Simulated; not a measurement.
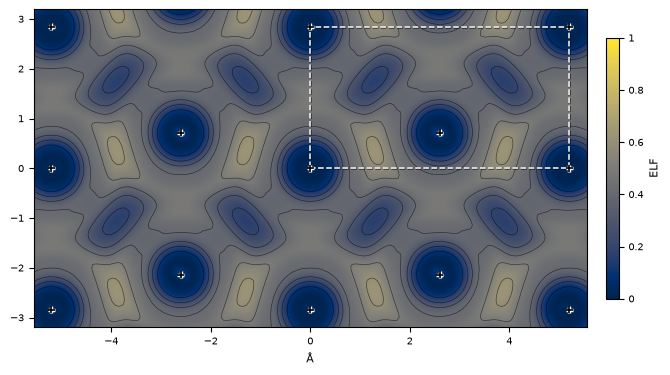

The ELF on a plane through atoms (crosses mark nuclei in the plane).

Level of theory: DFT PBE, scalar-relativistic, plane waves, PAW.

Candidates:
A. Ge, a = 5.21 Å, b = 5.21 Å, c = 2.85 Å, α = 90.00°, β = 90.00°, γ = 90.00°. Space group I4₁/amd; a cell that goes back to a database of computed crystals (as listed there, or changed since), not necessarily the ambient phase.
B. Cu, a = 2.95 Å, b = 2.95 Å, c = 2.76 Å, α = 90.00°, β = 90.00°, γ = 90.00°. Space group I4/mmm; a cell that goes back to a database of computed crystals (as listed there, or changed since), not necessarily the ambient phase; computed without spin polarisation.

Which candidate gave the map?

Candidate A: Ge on the (010) plane of the conventional cell, which holds Ge. Ge–Ge (2.70 Å): the ELF peaks at about 0.65 between the atoms. Ge–Ge (2.85 Å): the ELF is about 0.50 at the midpoint.

Of two timed runs behind this (PBE single point), the shorter took 35 s of wall time and the longer 55 s, on one thread of Arm Neoverse V1 or Intel Xeon Platinum 8259CL (Skylake/Cascade Lake). The hosts were shared, so the times are rough. The program was a development build.
